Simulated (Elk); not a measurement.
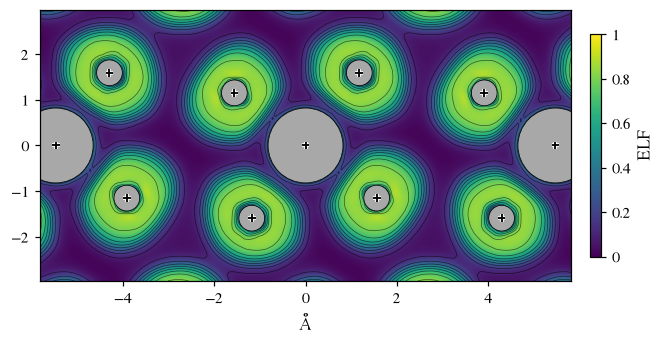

The electron localisation function on a plane through atoms (crosses mark nuclei in the plane; grey discs cover the cores).

Method: Kohn-Sham DFT of a periodic cell, PBEsol, APW+lo converged (Elk).

Candidates:
A. Hg, a = 3.46 Å, b = 3.46 Å, c = 5.49 Å, α = 90.00°, β = 90.00°, γ = 120.00°. Space group P6₃/mmc; a structure from a database of computed crystals, not necessarily the ambient phase.
B. La₂O₃, a = 3.93 Å, b = 3.93 Å, c = 6.11 Å, α = 90.00°, β = 90.00°, γ = 120.00°. Space group P-3m1; a structure from a database of computed crystals, not necessarily the ambient phase.
C. TiO₂, a = 4.60 Å, b = 4.60 Å, c = 2.96 Å, α = 90.00°, β = 90.00°, γ = 90.00°. Space group P4₂/mnm; a structure from a database of computed crystals, not necessarily the ambient phase.

Which system is this?

Answer. Candidate C: TiO₂ on the (111) plane of the conventional cell, which holds Ti and O. Ti–O (1.98 Å): the ELF peaks at about 0.85 in the valence shell of O, 0.5 Å from its nucleus, and is about 0.20 at the midpoint: no shared electron pair shows on this line.

Time and hardware: 3 timed runs behind this (inputs of 2 to 6 atoms) took 1.8 to 27 min of wall time each, on 2 to 8 threads of Intel Xeon Platinum 8488C (Sapphire Rapids) or Intel Xeon at 2.5 GHz (Skylake/Cascade Lake). Launch command of the longest: `OMP_NUM_THREADS=8 elk`. The hosts were shared with other jobs.
